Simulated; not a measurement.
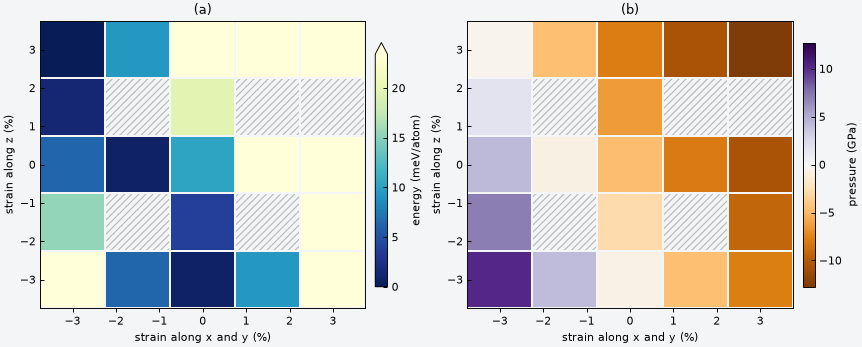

Au (Im-3m, No. 229; 1 atom in the cell). 
- The cell is strained homogeneously, by one strain along x and y and another along z, with fractional coordinates fixed (x, y and z along the cube axes).
- The first coordinate is: strain along x and y; the second: strain along z.
- Grid: 5 × 5 points. At 5 points there is no value.
- Energies are in meV/atom, from the lowest grid point.
- The reference cell is the one listed in the database, not relaxed at this level.
- Method: DFT r2SCAN, scalar-relativistic, plane waves, PAW. Settings: cutoff 500 eV, k-mesh 20×20×20, gaussian smearing 0.15 eV, no spin polarisation.

Panel (a) is the energy; panel (b) is the computed pressure, in GPa.

Drawn: one coloured cell a grid point, one colour for all values above the top of the scale, hatched blanks where no value was computed.

**How does the pressure vary over the map, and what is it at the lowest grid point?**

It runs from −12.7 GPa at strain along x and y = 3.0 %, strain along z = 3.0 % to 10.2 GPa at strain along x and y = −3.0 %, strain along z = −3.0 %. At the lowest grid point, strain along x and y = −3.0 %, strain along z = 3.0 %, it is −0.5 GPa. That point lies on the edge of the scan.
